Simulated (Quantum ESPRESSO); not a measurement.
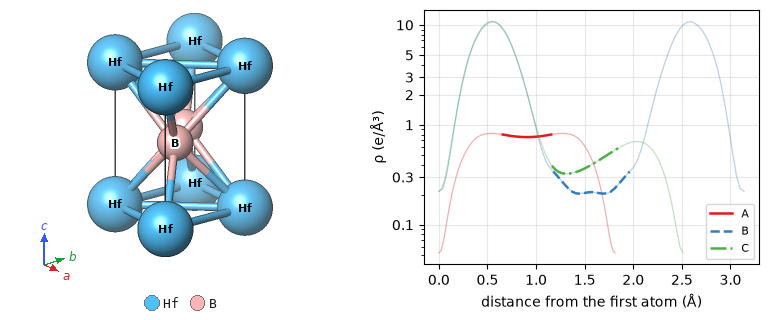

*HfB2. Valence pseudo-density along straight lines between neighbouring atoms. Thin, pale parts lie inside the atomic spheres. The structure is drawn too.*

Space group P6/mmm.

Computed with Quantum ESPRESSO 7.5, Kohn-Sham DFT of a periodic cell, SCAN, SG15 PBE 1.2.

The density is the valence pseudo-density of a pseudopotential calculation; it isn't the true density close to the nuclei.

Q: Which curve belongs to which contact (B–B, Hf–B and Hf–Hf)? The first atom named is at distance zero.

A: Curve A: B–B (1.81 Å): ρ at the midpoint is about 0.75 e/Å³. Curve B: Hf–Hf (3.14 Å): ρ at the midpoint is about 0.21 e/Å³. Curve C: Hf–B (2.51 Å): ρ at the midpoint is about 0.33 e/Å³.

Cost: the SCAN band structure behind this (3 atoms in its input) took 2.5 min of wall time on one thread of Intel Xeon at 2.6 GHz (Ice Lake). The host was shared, so the time is rough.
